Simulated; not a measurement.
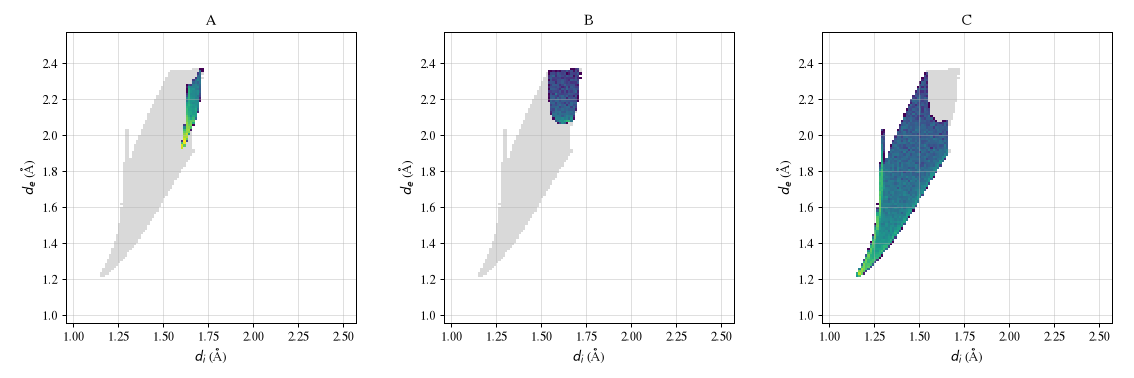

Fingerprint plots of the Hirshfeld surface computed for one CN2 unit (covalently bonded non-metal atoms) in CaCN2 in space group R-3m, each panel colouring one kind of contact over the whole plot in grey. The kinds are C···C, N···Ca, N···N, in shuffled order.

The surface is where the fragment's share of the procrystal density (the sum of the densities of spherically averaged neutral Hartree-Fock atoms) equals one half. d_i and d_e are the distances from the surface to the nearest nucleus inside and outside.

The cell is taken from the end point of a relaxation at fixed volume with the program, DFT PBE+D3(BJ), scalar-relativistic, plane waves, PAW.

```
Ca C N
1.0
     3.53674    0.00000    0.00000
    -1.76837    3.06291    0.00000
     0.00000    0.00000   14.74394
Ca C N
3 3 6
Direct
  0.00000 0.00000 0.00000
  0.66667 0.33333 0.33333
  0.33333 0.66667 0.66667
  0.66667 0.33333 0.83333
  0.33333 0.66667 0.16667
  0.00000 0.00000 0.50000
  0.66667 0.33333 0.91658
  0.66667 0.33333 0.75009
  0.33333 0.66667 0.24991
  0.33333 0.66667 0.08342
  0.00000 0.00000 0.58325
  0.00000 0.00000 0.41675
```

Which panel shows which contact, and what share of the surface does each take?

A: C···C, 24 % of the area, smallest d_i + d_e about 3.5 Å. B: N···N, 6 % of the area, smallest d_i + d_e about 3.7 Å. C: N···Ca, 67 % of the area, smallest d_i + d_e about 2.4 Å.

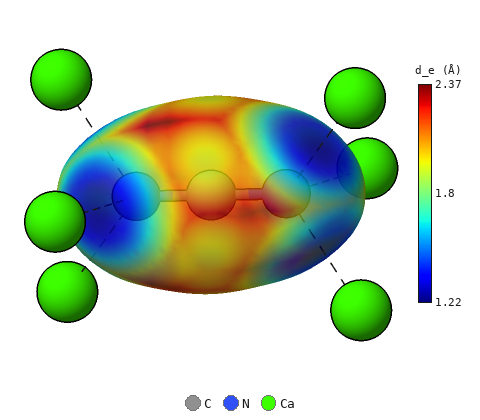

Hirshfeld surface computed for one CN2 unit (covalently bonded non-metal atoms) in CaCN2 (R-3m, No. 166), coloured by d_e. Dashed lines lead to the closest neighbours outside.

Timing: the PBE+D3(BJ) fixed-volume relaxation behind this (4 atoms in its input) needed 15 s (wall time) on one thread of Arm Neoverse V2. The command was `dft run input.yaml --threads 1 --pin off --max-ram 2560MiB --backend cpu --events-out ev --progress --plain --runs-dir out`. The host was shared, and the program was a development build.
